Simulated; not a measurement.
# HgS: phonon calculation

HgS (P3₂21, 6 atoms in the cell), computed with DFT, LDA, plane waves, PAW.

The structure derives from an entry of the Crystallography Open Database. The run did not end well. Figures and captions count atoms from 1; the log counts them from 0 in places.

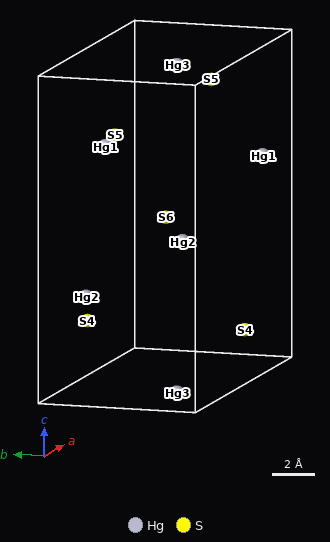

**Figure 1.** The input geometry (ball-and-stick view of the cell of the calculation, seen at an oblique angle; atoms are numbered from 1 in the order of the input). An atom can appear more than once, as a periodic image.

Input file
```yaml
crystal:
  lattice:
    - [7.66500129, 0.0, 0.0]
    - [-3.83250065, 6.63808584, 0.0]
    - [0.0, 0.0, 17.63141065]
  atoms:
    - { symbol: Hg, position: [0.695635154133, 0.0, 0.666666666667] }
    - { symbol: Hg, position: [0.0, 0.695635154133, 0.333333333333] }
    - { symbol: Hg, position: [0.304364845867, 0.304364845867, 0.0] }
    - { symbol: S, position: [0.511665252648, 0.0, 0.166666666667] }
    - { symbol: S, position: [0.0, 0.511665252648, 0.833333333333] }
    - { symbol: S, position: [0.488334747352, 0.488334747352, 0.5] }
kpoints:
  mp_grid: { grid: [6, 6, 2] }
scf:
  occupations: { method: fixed }
  max_iter: 80
hamiltonian:
  xc: lda
  pseudopotentials: { kind: paw }
phonons:
  supercell: [1, 1, 1]
```

Run as:
```bash
dft run input.yaml --threads 2 --pin off --max-ram 6144MiB --backend cpu --events-out ev --progress --plain --runs-dir out
```

Output
```
Engine: dft, aarch64-unknown-linux-gnu
Pseudopotentials: kind: paw
Pseudopotential: Hg, paw, valence charge 20, recommended cutoff 420 eV (normal), Hg.paw
Pseudopotential: S, paw, valence charge 6, recommended cutoff 420 eV (normal), S.paw
Functional definition: SPW92
  exchange = slater_x
  correlation = pw_c
Crystal: 6 atoms, lattice volume = 897.103 Å³
Basis set: ecut = 420 eV, 17453 PW (Γ)
Bands: 47, of which v1, the nominal top of the filled ones, is band 39 counted from 1 (38 counted from 0)
Symmetry: 6 space group operations
k-points: 14 of 72 (time reversal used)
Non-local potential: Hg, projectors of the file, l = 0: 3, l = 1: 2, l = 2: 2, l = 3: 1
Non-local potential: S, projectors of the file, l = 0: 2, l = 1: 2, l = 2: 2
PAW form: soft (Blöchl's): semilocal exchange-correlation on the pseudo side does not see the compensation charge
PAW frozen core: Hg, regenerated for the run's functional, and the local potential with it (the file was generated under x = pbe(κ = 0.804, μ = 0.2195149727645171), c = pbe(β = 0.06672455060314922))
PAW frozen core: S, regenerated for the run's functional, and the local potential with it (the file was generated under x = pbe(κ = 0.804, μ = 0.2195149727645171), c = pbe(β = 0.06672455060314922))
PAW one-centre angular grid: Hg, 590 points (default); XC on 64 Gauss nodes
PAW one-centre angular grid: S, 110 points (default); XC on 64 Gauss nodes
Initial density: superposition of atomic densities (neutral atoms: chi_scale 0, normalization atom), corrected by the library's trained network
Initial wavefunctions: pseudopotential atomic-orbital guess
Functional: x = slater, c = lda
SCF iter   1: F=—  HF=-43159.622836 eV  |F-HF|=—  |Δ(HF+E_count)|=         —  Δρ=9.31e-3  dr2=6.94e-1  ethr=1.77e-3  ⟨swp⟩=3.1  Hψ=1850  notcnv=0  defer=71
preconditioner: auto → Resta (q_TF=auto, 1.816 Å⁻¹)  ε∞=2.9  [insulator: Δε(μ)=0.012 eV  Ē_g=6.550 eV  n_scr=94 (ndim 8)  ℏωp=9.1 eV  f_vac=0.622  ε∞_Penn≈2.9  vacuum switching on, ρ_ref=3.1e-3 e/Å³]
SCF iter   2: F=—  HF=-43160.323318 eV  |F-HF|=—  |Δ(HF+E_count)|=   7.00e-1  Δρ=3.28e-2  dr2=7.88e0  ethr=8.90e-4  ⟨swp⟩=2.0  Hψ=1190  notcnv=0  defer=70  recentre
SCF iter   3: F=—  HF=-43159.602138 eV  |F-HF|=—  |Δ(HF+E_count)|=   7.21e-1  Δρ=9.04e-3  dr2=5.87e-1  ethr=8.90e-4  ⟨swp⟩=2.0  Hψ=668  notcnv=0  defer=71
SCF iter   4: F=—  HF=-43159.598683 eV  |F-HF|=—  |Δ(HF+E_count)|=   3.46e-3  Δρ=5.29e-3  dr2=2.10e-1  ethr=7.53e-4  ⟨swp⟩=1.0  Hψ=626  notcnv=0  defer=69
SCF iter   5: F=—  HF=-43159.631948 eV  |F-HF|=—  |Δ(HF+E_count)|=   3.33e-2  Δρ=1.11e-2  dr2=9.03e-1  ethr=2.70e-4  ⟨swp⟩=1.0  Hψ=626  notcnv=0  defer=69  recentre
SCF iter   6: F=—  HF=-43159.615128 eV  |F-HF|=—  |Δ(HF+E_count)|=   1.68e-2  Δρ=9.32e-3  dr2=6.38e-1  ethr=2.70e-4  ⟨swp⟩=1.0  Hψ=626  notcnv=0  defer=47
SCF iter   7: F=—  HF=-43159.601632 eV  |F-HF|=—  |Δ(HF+E_count)|=   1.35e-2  Δρ=6.56e-3  dr2=3.16e-1  ethr=2.70e-4  ⟨swp⟩=1.0  Hψ=626  notcnv=0  defer=43
SCF iter   8: F=—  HF=-43159.611653 eV  |F-HF|=—  |Δ(HF+E_count)|=   1.00e-2  Δρ=1.66e-2  dr2=2.03e0  ethr=2.70e-4  ⟨swp⟩=1.0  Hψ=770  notcnv=0  defer=33  recentre
SCF iter   9: F=—  HF=-43159.599339 eV  |F-HF|=—  |Δ(HF+E_count)|=   1.23e-2  Δρ=5.36e-3  dr2=2.09e-1  ethr=2.70e-4  ⟨swp⟩=1.0  Hψ=626  notcnv=0  defer=32
SCF iter  10: F=—  HF=-43159.594291 eV  |F-HF|=—  |Δ(HF+E_count)|=   5.05e-3  Δρ=1.25e-3  dr2=1.12e-2  ethr=2.69e-4  ⟨swp⟩=1.0  Hψ=626  notcnv=0  defer=32
SCF iter  11: F=—  HF=-43159.594319 eV  |F-HF|=—  |Δ(HF+E_count)|=   2.81e-5  Δρ=1.38e-3  dr2=1.40e-2  ethr=1.44e-5  ⟨swp⟩=1.0  Hψ=626  notcnv=0  defer=38
SCF iter  12: F=—  HF=-43159.594083 eV  |F-HF|=—  |Δ(HF+E_count)|=   2.36e-4  Δρ=2.45e-4  dr2=4.48e-4  ethr=1.44e-5  ⟨swp⟩=1.0  Hψ=626  notcnv=0  defer=36
SCF iter  13: F=—  HF=-43159.594064 eV  |F-HF|=—  |Δ(HF+E_count)|=   1.87e-5  Δρ=5.69e-5  dr2=2.41e-5  ethr=5.75e-7  ⟨swp⟩=1.0  Hψ=626  notcnv=0  defer=34
SCF iter  14: F=—  HF=-43159.594065 eV  |F-HF|=—  |Δ(HF+E_count)|=   3.40e-7  Δρ=1.68e-5  dr2=1.97e-6  ethr=3.09e-8  ⟨swp⟩=1.6  Hψ=640  notcnv=0  defer=33
SCF iter  15: F=—  HF=-43159.594003 eV  |F-HF|=—  |Δ(HF+E_count)|=   6.16e-5  Δρ=3.64e-6  dr2=9.93e-8  ethr=2.52e-9  ⟨swp⟩=2.0  Hψ=737  notcnv=0  defer=32
SCF iter  16: F=—  HF=-43159.594003 eV  |F-HF|=—  |Δ(HF+E_count)|=   9.63e-9  Δρ=1.60e-6  dr2=1.82e-8  ethr=1.27e-10  ⟨swp⟩=1.1  Hψ=628  notcnv=0  defer=32
SCF iter  17: F=—  HF=-43159.594003 eV  |F-HF|=—  |Δ(HF+E_count)|=    0.00e0  Δρ=1.05e-6  dr2=7.39e-9  ethr=2.33e-11  ⟨swp⟩=1.1  Hψ=650  notcnv=0  defer=32
SCF iter  18: F=—  HF=-43159.594003 eV  |F-HF|=—  |Δ(HF+E_count)|=  1.38e-10  Δρ=1.76e-7  dr2=2.35e-10  ethr=9.47e-12  ⟨swp⟩=1.0  Hψ=626  notcnv=0  defer=32
SCF iter  19: F=—  HF=-43159.594003 eV  |F-HF|=—  |Δ(HF+E_count)|=  2.91e-11  Δρ=2.33e-7  dr2=4.50e-10  ethr=1.00e-12  ⟨swp⟩=1.1  Hψ=628  notcnv=0  defer=32
SCF iter  20: F=-43159.594003 eV  HF=-43159.594003 eV  |F-HF|=7.28e-12  |Δ(HF+E_count)|=  7.28e-12  Δρ=1.68e-8  dr2=2.21e-12  ethr=1.00e-12  ⟨swp⟩=13.3  Hψ=3162  notcnv=0
SCF 1 converged in 20 iterations: F = -43159.594003 eV  dr2 = 2.21e-12
  greatest PAW one-centre occupation: 1.000 electrons in one spin orbital (limit 2), on the Hg atom at site 1 (counted from 0), in its partial waves of l = 0
the harmonic batch is taken at displacements of 0.0003125 Å and a dr2 threshold of 1.0e-12 eV from here on, in place of 0.0025 Å and 6.3e-11 eV, a step that its levels, its solves or its constants may not bear out (scf.occupations.method, Limitations)
SCF iter   1: F=—  HF=-43159.622836 eV  |F-HF|=—  |Δ(HF+E_count)|=         —  Δρ=9.31e-3  dr2=6.94e-1  ethr=1.77e-3  ⟨swp⟩=3.1  Hψ=1850  notcnv=0  defer=71
SCF iter   2: F=—  HF=-43160.323318 eV  |F-HF|=—  |Δ(HF+E_count)|=   7.00e-1  Δρ=3.28e-2  dr2=7.88e0  ethr=8.90e-4  ⟨swp⟩=2.0  Hψ=1190  notcnv=0  defer=70  recentre
SCF iter   3: F=—  HF=-43159.602138 eV  |F-HF|=—  |Δ(HF+E_count)|=   7.21e-1  Δρ=9.04e-3  dr2=5.87e-1  ethr=8.90e-4  ⟨swp⟩=2.0  Hψ=668  notcnv=0  defer=71
SCF iter   4: F=—  HF=-43159.598683 eV  |F-HF|=—  |Δ(HF+E_count)|=   3.46e-3  Δρ=5.29e-3  dr2=2.10e-1  ethr=7.53e-4  ⟨swp⟩=1.0  Hψ=626  notcnv=0  defer=69
SCF iter   5: F=—  HF=-43159.631948 eV  |F-HF|=—  |Δ(HF+E_count)|=   3.33e-2  Δρ=1.11e-2  dr2=9.03e-1  ethr=2.70e-4  ⟨swp⟩=1.0  Hψ=626  notcnv=0  defer=69  recentre
SCF iter   6: F=—  HF=-43159.615128 eV  |F-HF|=—  |Δ(HF+E_count)|=   1.68e-2  Δρ=9.32e-3  dr2=6.38e-1  ethr=2.70e-4  ⟨swp⟩=1.0  Hψ=626  notcnv=0  defer=47
SCF iter   7: F=—  HF=-43159.601632 eV  |F-HF|=—  |Δ(HF+E_count)|=   1.35e-2  Δρ=6.56e-3  dr2=3.16e-1  ethr=2.70e-4  ⟨swp⟩=1.0  Hψ=626  notcnv=0  defer=43
SCF iter   8: F=—  HF=-43159.611653 eV  |F-HF|=—  |Δ(HF+E_count)|=   1.00e-2  Δρ=1.66e-2  dr2=2.03e0  ethr=2.70e-4  ⟨swp⟩=1.0  Hψ=770  notcnv=0  defer=33  recentre
SCF iter   9: F=—  HF=-43159.599339 eV  |F-HF|=—  |Δ(HF+E_count)|=   1.23e-2  Δρ=5.36e-3  dr2=2.09e-1  ethr=2.70e-4  ⟨swp⟩=1.0  Hψ=626  notcnv=0  defer=32
SCF iter  10: F=—  HF=-43159.594291 eV  |F-HF|=—  |Δ(HF+E_count)|=   5.05e-3  Δρ=1.25e-3  dr2=1.12e-2  ethr=2.69e-4  ⟨swp⟩=1.0  Hψ=626  notcnv=0  defer=32
SCF iter  11: F=—  HF=-43159.594319 eV  |F-HF|=—  |Δ(HF+E_count)|=   2.81e-5  Δρ=1.38e-3  dr2=1.40e-2  ethr=1.44e-5  ⟨swp⟩=1.0  Hψ=626  notcnv=0  defer=38
SCF iter  12: F=—  HF=-43159.594083 eV  |F-HF|=—  |Δ(HF+E_count)|=   2.36e-4  Δρ=2.45e-4  dr2=4.48e-4  ethr=1.44e-5  ⟨swp⟩=1.0  Hψ=626  notcnv=0  defer=36
SCF iter  13: F=—  HF=-43159.594064 eV  |F-HF|=—  |Δ(HF+E_count)|=   1.87e-5  Δρ=5.69e-5  dr2=2.41e-5  ethr=5.75e-7  ⟨swp⟩=1.0  Hψ=626  notcnv=0  defer=34
SCF iter  14: F=—  HF=-43159.594065 eV  |F-HF|=—  |Δ(HF+E_count)|=   3.40e-7  Δρ=1.68e-5  dr2=1.97e-6  ethr=3.09e-8  ⟨swp⟩=1.6  Hψ=640  notcnv=0  defer=33
SCF iter  15: F=—  HF=-43159.594003 eV  |F-HF|=—  |Δ(HF+E_count)|=   6.16e-5  Δρ=3.64e-6  dr2=9.93e-8  ethr=2.52e-9  ⟨swp⟩=2.0  Hψ=737  notcnv=0  defer=32
SCF iter  16: F=—  HF=-43159.594003 eV  |F-HF|=—  |Δ(HF+E_count)|=   9.63e-9  Δρ=1.60e-6  dr2=1.82e-8  ethr=1.27e-10  ⟨swp⟩=1.1  Hψ=628  notcnv=0  defer=32
SCF iter  17: F=—  HF=-43159.594003 eV  |F-HF|=—  |Δ(HF+E_count)|=    0.00e0  Δρ=1.05e-6  dr2=7.39e-9  ethr=2.33e-11  ⟨swp⟩=1.1  Hψ=650  notcnv=0  defer=32
SCF iter  18: F=—  HF=-43159.594003 eV  |F-HF|=—  |Δ(HF+E_count)|=  1.38e-10  Δρ=1.76e-7  dr2=2.35e-10  ethr=9.47e-12  ⟨swp⟩=1.0  Hψ=626  notcnv=0  defer=32
SCF iter  19: F=—  HF=-43159.594003 eV  |F-HF|=—  |Δ(HF+E_count)|=  2.91e-11  Δρ=2.33e-7  dr2=4.50e-10  ethr=1.00e-12  ⟨swp⟩=1.1  Hψ=628  notcnv=0  defer=32
SCF iter  20: F=—  HF=-43159.594003 eV  |F-HF|=—  |Δ(HF+E_count)|=  7.28e-12  Δρ=1.63e-8  dr2=2.15e-12  ethr=1.00e-12  ⟨swp⟩=1.0  Hψ=626  notcnv=0  defer=32
SCF iter  21: F=—  HF=-43159.594003 eV  |F-HF|=—  |Δ(HF+E_count)|=  7.28e-12  Δρ=2.74e-8  dr2=5.82e-12  ethr=1.00e-12  ⟨swp⟩=15.3  Hψ=3394  notcnv=0  recentre
SCF iter  22: F=—  HF=-43159.594003 eV  |F-HF|=—  |Δ(HF+E_count)|=  7.28e-12  Δρ=3.22e-8  dr2=7.43e-12  ethr=1.00e-12  ⟨swp⟩=1.0  Hψ=626  notcnv=0
SCF iter  23: F=-43159.594003 eV  HF=-43159.594003 eV  |F-HF|=7.28e-12  |Δ(HF+E_count)|=  7.28e-12  Δρ=7.63e-9  dr2=4.18e-13  ethr=1.00e-12  ⟨swp⟩=3.0  Hψ=1880  notcnv=0
SCF 2 converged in 23 iterations: F = -43159.594003 eV  dr2 = 4.18e-13
  greatest PAW one-centre occupation: 1.000 electrons in one spin orbital (limit 2), on the Hg atom at site 2 (counted from 0), in its partial waves of l = 0
Symmetry: 1 space group operations
k-points: 40 of 72 (time reversal used)
Initial density: handed on by an earlier stage of this run
Initial wavefunctions: pseudopotential atomic-orbital guess (no wavefunctions were taken with the density)
iter 1 solved again at ethr=1.59e-7 eV; its pass at ethr=3.10e-3 eV (dr2=1.24e-4 eV) is discarded
SCF iter   1: F=—  HF=-43159.594071 eV  |F-HF|=—  |Δ(HF+E_count)|=         —  Δρ=4.03e-5  dr2=9.40e-5  ethr=1.59e-7  ⟨swp⟩=4.3  Hψ=10122  notcnv=0  defer=238
preconditioner: auto → Resta (q_TF=auto, 1.816 Å⁻¹)  ε∞=2.9  [insulator: Δε(μ)=0.002 eV  Ē_g=6.601 eV  n_scr=94 (ndim 8)  ℏωp=9.1 eV  f_vac=0.618  ε∞_Penn≈2.9  vacuum switching on, ρ_ref=3.2e-3 e/Å³]
SCF iter   2: F=—  HF=-43159.600288 eV  |F-HF|=—  |Δ(HF+E_count)|=   6.22e-3  Δρ=8.73e-3  dr2=4.44e0  ethr=1.20e-7  ⟨swp⟩=2.0  Hψ=2869  notcnv=0  defer=213  recentre
SCF iter   3: F=—  HF=-43159.594082 eV  |F-HF|=—  |Δ(HF+E_count)|=   6.21e-3  Δρ=3.62e-4  dr2=7.54e-3  ethr=1.20e-7  ⟨swp⟩=2.0  Hψ=2869  notcnv=0  defer=200
SCF iter   4: F=—  HF=-43159.594075 eV  |F-HF|=—  |Δ(HF+E_count)|=   6.96e-6  Δρ=6.03e-5  dr2=2.09e-4  ethr=1.20e-7  ⟨swp⟩=1.0  Hψ=1789  notcnv=0  defer=200
SCF iter   5: F=—  HF=-43159.594076 eV  |F-HF|=—  |Δ(HF+E_count)|=   9.37e-7  Δρ=4.12e-6  dr2=3.30e-7  ethr=1.20e-7  ⟨swp⟩=1.0  Hψ=1789  notcnv=0  defer=200
SCF iter   6: F=—  HF=-43159.594003 eV  |F-HF|=—  |Δ(HF+E_count)|=   7.25e-5  Δρ=2.69e-6  dr2=6.40e-8  ethr=4.24e-10  ⟨swp⟩=1.6  Hψ=1957  notcnv=0  defer=200
SCF iter   7: F=—  HF=-43159.594003 eV  |F-HF|=—  |Δ(HF+E_count)|=   1.42e-9  Δρ=5.27e-6  dr2=7.76e-7  ethr=8.21e-11  ⟨swp⟩=1.9  Hψ=1977  notcnv=0  defer=200  recentre
SCF iter   8: F=—  HF=-43159.594003 eV  |F-HF|=—  |Δ(HF+E_count)|=   3.29e-9  Δρ=2.49e-6  dr2=1.09e-7  ethr=8.21e-11  ⟨swp⟩=1.0  Hψ=1789  notcnv=0  defer=200
SCF iter   9: F=—  HF=-43159.594003 eV  |F-HF|=—  |Δ(HF+E_count)|=   1.63e-9  Δρ=1.77e-6  dr2=5.70e-8  ethr=8.21e-11  ⟨swp⟩=1.0  Hψ=1789  notcnv=0  defer=200
SCF iter  10: F=—  HF=-43159.594003 eV  |F-HF|=—  |Δ(HF+E_count)|=  6.26e-10  Δρ=5.68e-7  dr2=6.94e-9  ethr=7.31e-11  ⟨swp⟩=1.0  Hψ=1789  notcnv=0  defer=200
SCF iter  11: F=—  HF=-43159.594003 eV  |F-HF|=—  |Δ(HF+E_count)|=   4.95e-9  Δρ=7.79e-6  dr2=3.57e-6  ethr=8.90e-12  ⟨swp⟩=1.0  Hψ=1789  notcnv=0  defer=200  recentre
SCF iter  12: F=—  HF=-43159.594003 eV  |F-HF|=—  |Δ(HF+E_count)|=   4.94e-9  Δρ=3.91e-7  dr2=2.66e-9  ethr=8.90e-12  ⟨swp⟩=1.0  Hψ=1789  notcnv=0  defer=200
SCF iter  13: F=—  HF=-43159.594003 eV  |F-HF|=—  |Δ(HF+E_count)|=  3.64e-10  Δρ=2.06e-6  dr2=2.44e-7  ethr=3.41e-12  ⟨swp⟩=1.2  Hψ=1797  notcnv=0  defer=200  recentre
SCF iter  14: F=—  HF=-43159.594003 eV  |F-HF|=—  |Δ(HF+E_count)|=  1.31e-10  Δρ=1.53e-6  dr2=1.34e-7  ethr=3.41e-12  ⟨swp⟩=1.0  Hψ=1789  notcnv=0  defer=200
SCF iter  15: F=—  HF=-43159.594003 eV  |F-HF|=—  |Δ(HF+E_count)|=  2.11e-10  Δρ=1.37e-7  dr2=6.49e-10  ethr=3.41e-12  ⟨swp⟩=1.0  Hψ=1789  notcnv=0  defer=200
SCF iter  16: F=—  HF=-43159.594003 eV  |F-HF|=—  |Δ(HF+E_count)|=  7.28e-12  Δρ=6.24e-8  dr2=9.02e-11  ethr=1.00e-12  ⟨swp⟩=1.0  Hψ=1789  notcnv=0  defer=200
SCF iter  17: F=—  HF=-43159.594003 eV  |F-HF|=—  |Δ(HF+E_count)|=  1.46e-11  Δρ=1.09e-7  dr2=4.08e-10  ethr=1.00e-12  ⟨swp⟩=1.0  Hψ=1789  notcnv=0  defer=200  recentre
SCF iter  18: F=—  HF=-43159.594003 eV  |F-HF|=—  |Δ(HF+E_count)|=  2.18e-11  Δρ=1.11e-7  dr2=1.89e-10  ethr=1.00e-12  ⟨swp⟩=1.0  Hψ=1789  notcnv=0  defer=200
SCF iter  19: F=—  HF=-43159.594003 eV  |F-HF|=—  |Δ(HF+E_count)|=  1.46e-11  Δρ=2.57e-7  dr2=4.00e-9  ethr=1.00e-12  ⟨swp⟩=1.0  Hψ=1789  notcnv=0  defer=200  recentre
SCF iter  20: F=—  HF=-43159.594003 eV  |F-HF|=—  |Δ(HF+E_count)|=  1.46e-11  Δρ=6.42e-8  dr2=1.76e-10  ethr=1.00e-12  ⟨swp⟩=1.0  Hψ=1789  notcnv=0  defer=200
SCF iter  21: F=—  HF=-43159.594003 eV  |F-HF|=—  |Δ(HF+E_count)|=  1.46e-11  Δρ=3.65e-8  dr2=4.53e-11  ethr=1.00e-12  ⟨swp⟩=1.0  Hψ=1789  notcnv=0  defer=200
SCF iter  22: F=—  HF=-43159.594003 eV  |F-HF|=—  |Δ(HF+E_count)|=    0.00e0  Δρ=2.24e-8  dr2=1.25e-11  ethr=1.00e-12  ⟨swp⟩=1.0  Hψ=1789  notcnv=0  defer=200
SCF iter  23: F=—  HF=-43159.594003 eV  |F-HF|=—  |Δ(HF+E_count)|=    0.00e0  Δρ=3.09e-7  dr2=5.34e-9  ethr=1.00e-12  ⟨swp⟩=1.0  Hψ=1789  notcnv=0  defer=200  recentre
SCF iter  24: F=—  HF=-43159.594003 eV  |F-HF|=—  |Δ(HF+E_count)|=    0.00e0  Δρ=1.02e-7  dr2=5.32e-10  ethr=1.00e-12  ⟨swp⟩=1.0  Hψ=1789  notcnv=0  defer=200
SCF iter  25: F=—  HF=-43159.594003 eV  |F-HF|=—  |Δ(HF+E_count)|=  1.46e-11  Δρ=3.53e-8  dr2=5.96e-11  ethr=1.00e-12  ⟨swp⟩=1.0  Hψ=1789  notcnv=0  defer=200
SCF iter  26: F=—  HF=-43159.594003 eV  |F-HF|=—  |Δ(HF+E_count)|=  7.28e-12  Δρ=3.83e-8  dr2=8.35e-11  ethr=1.00e-12  ⟨swp⟩=1.0  Hψ=1789  notcnv=0  defer=200
SCF iter  27: F=—  HF=-43159.594003 eV  |F-HF|=—  |Δ(HF+E_count)|=  7.28e-12  Δρ=1.42e-8  dr2=9.52e-12  ethr=1.00e-12  ⟨swp⟩=1.0  Hψ=1789  notcnv=0  defer=200
SCF iter  28: F=—  HF=-43159.594003 eV  |F-HF|=—  |Δ(HF+E_count)|=  7.28e-12  Δρ=3.40e-8  dr2=6.76e-11  ethr=1.00e-12  ⟨swp⟩=1.0  Hψ=1789  notcnv=0  defer=200  recentre
SCF iter  29: F=—  HF=-43159.594003 eV  |F-HF|=—  |Δ(HF+E_count)|=  1.46e-11  Δρ=1.31e-8  dr2=9.39e-12  ethr=1.00e-12  ⟨swp⟩=1.0  Hψ=1789  notcnv=0  defer=200
```

Outcome

- outcome: stopped at the time limit
- space group (tolerance 0.01 Å): P3₂21 (154)
- hardware: 2 threads of Arm Neoverse V2, 24 GiB of memory available, shared host
- wall time: 3 min (CPU time 5.9 min)
- peak memory: 1.5 GiB

This input holds a deliberate fault: a lattice typed in bohr (`crystal.lattice`). Numbers in bohr are read as ångström, so the cell is 1.89 times too large and the atoms hardly bond. The run was cut off by its time limit, so the output is incomplete.
